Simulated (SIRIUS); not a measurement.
**Energy of AlAs along an even scaling of the cell**

System: AlAs (F-43m, 2 atoms in the cell).
Method: Kohn-Sham DFT of a periodic cell, PBE, dojo-sr-pbe-0.4.1-standard, no spin polarisation (SIRIUS 7.10.0).

The 7 runs differ only in the geometry, by an even scaling of the cell at fixed fractional positions. The structure derives from an entry of the Crystallography Open Database.

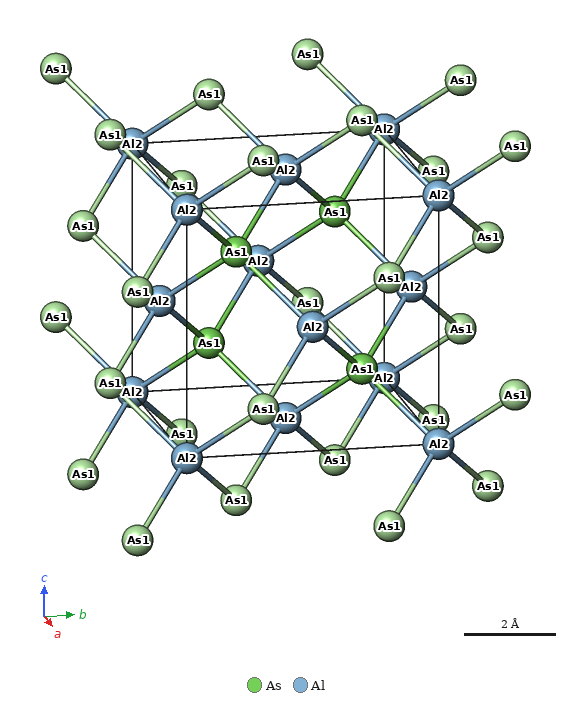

Figure 1. The structure of run 4 (ball-and-stick view of the cell 4 times as large as that of the calculation, set on its symmetry axes, seen slightly off an axis; neighbours outside the cell are drawn fainter; atoms are numbered from 1 in the order of the input).

## Input of run 4
```
{
  "control": {
    "processing_unit": "cpu",
    "verbosity": 2,
    "num_bands_to_print": 16,
    "print_forces": true,
    "print_stress": true
  },
  "parameters": {
    "electronic_structure_method": "pseudopotential",
    "xc_functionals": ["XC_GGA_X_PBE", "XC_GGA_C_PBE"],
    "gk_cutoff": 9.2,
    "pw_cutoff": 18.4,
    "ngridk": [8, 8, 8],
    "shiftk": [0, 0, 0],
    "smearing": "fermi_dirac",
    "smearing_width": 0.0018374661,
    "num_bands": 16,
    "num_mag_dims": 0,
    "num_dft_iter": 100,
    "energy_tol": 1e-08,
    "density_tol": 1e-06
  },
  "iterative_solver": {
    "type": "davidson",
    "min_tolerance": 1e-10
  },
  "mixer": {
    "type": "anderson",
    "beta": 0.7,
    "max_history": 8
  },
  "settings": {
    "tol_ne": 1e-10
  },
  "unit_cell": {
    "lattice_vectors": [
      [0.0, 5.348680823141, 5.348680823141],
      [5.348680823141, 0.0, 5.348680823141],
      [5.348680823141, 5.348680823141, 0.0]
    ],
    "atom_coordinate_units": "lattice",
    "atom_types": ["As", "Al"],
    "atom_files": {
      "Al": "Al.json",
      "As": "As.json"
    },
    "atoms": {
      "As": [
        [0.75, 0.75, 0.75]
      ],
      "Al": [
        [0.0, 0.0, 0.0]
      ]
    }
  }
}
```

Command:
```bash
upf_to_json Al.upf
upf_to_json As.upf
OMP_NUM_THREADS=1 sirius.scf --input=sirius.json --output=out.json --task=0
```

Lattice vectors (Å) and fractional positions of run 4:
```
   0.000000    2.830400    2.830400
   2.830400    0.000000    2.830400
   2.830400    2.830400    0.000000
As  0.750000  0.750000  0.750000
Al  0.000000  0.000000  0.000000
```

Run 5 differs from it as follows:
```diff
-      [0.0, 5.348680823141, 5.348680823141],
-      [5.348680823141, 0.0, 5.348680823141],
-      [5.348680823141, 5.348680823141, 0.0]
+      [0.0, 5.384103582689, 5.384103582689],
+      [5.384103582689, 0.0, 5.384103582689],
+      [5.384103582689, 5.384103582689, 0.0]
```

## Results, with one run withheld

| run | volume per atom (Å³) | free energy per atom, from the lowest run given (meV) | pressure (GPa) | gap on the mesh (eV) |
| --- | --- | --- | --- | --- |
| 1 | 21.314 | 50.20 | 8.05 | 1.33 |
| 2 | 21.768 | 30.31 | 6.03 | 1.37 |
| 3 | 22.221 | 15.85 | 4.21 | 1.40 |
| 4 | 22.675 | 6.29 | 2.57 | 1.44 |
| 5 | 23.128 | ? | ? | ? |
| 6 | 23.582 | 0.00 | −0.26 | 1.50 |
| 7 | 24.035 | 2.45 | −1.46 | 1.53 |

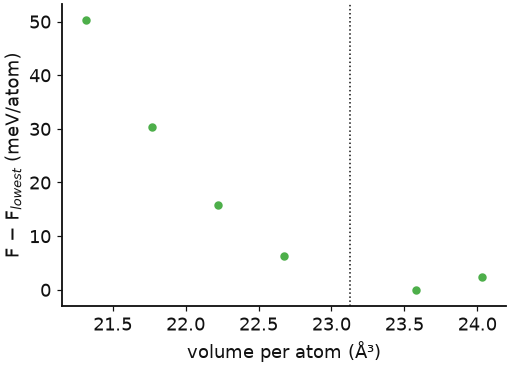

Figure 2. Free energy per atom of the runs given; the dotted line marks run 5.

Fit the runs given and predict run 5.

A cubic polynomial in V^(−2/3) (the Birch–Murnaghan form), fitted to the 6 runs given, misses them by at most 0.01 meV per atom. With x = V^(−2/3) − 0.12523 Å⁻², it reads F = 8.1813 + 4981.4 x + 7.5391e+05 x² + 7.0597e+05 x³ (meV per atom). At run 5 it gives 1.15 meV per atom, and the run itself gives 1.15. The slope of the fit gives a pressure −dF/dV of 1.09 GPa there, and the run prints 1.08 GPa. The fit has its minimum at 23.493 Å³ per atom, where V d²F/dV² gives 67.3 GPa: the bulk modulus at this level, since symmetry fixes the shape and the positions. The gap on the mesh goes, without turning, from 1.33 eV in run 1 to 1.53 eV in run 7; run 5 has 1.47 eV. These are gaps of this functional on this mesh, which can miss the band edges; they aren't the measured gap.

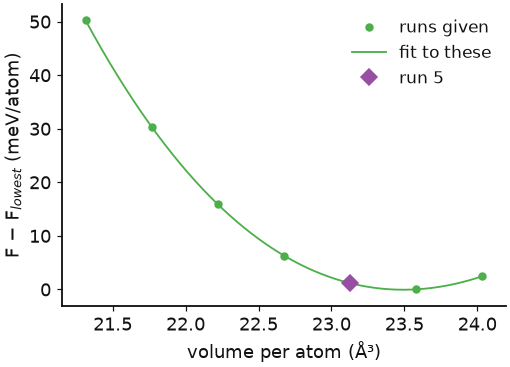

Figure 3. The fit and the withheld run.

## Some lines of the output (run 5)
```
[...]
[find] Efermi                         :       0.25825903
[find] band gap (eV)                  :       1.47304820
[find] Efermi                         :       0.25825901
[find] band gap (eV)                  :       1.47304799
[find] band gap (eV)                  :       1.47304862
[find] Efermi                         :       0.25825884
[find] band gap (eV)                  :       1.47305057
[find] Efermi                         :       0.25825911
[find] band gap (eV)                  :       1.47305013
[find] Efermi                         :       0.25825920
[find] band gap (eV)                  :       1.47304939
[find] Efermi                         :       0.25825914
[find] band gap (eV)                  :       1.47304918
[find] Efermi                         :       0.25825910
```

Timing: 7 timed runs behind this (PBE single point; inputs of 2 atoms) took 51 to 59 s of wall time each (median 55 s), on one thread of Arm Neoverse V1. The hosts were shared, so the times are rough.
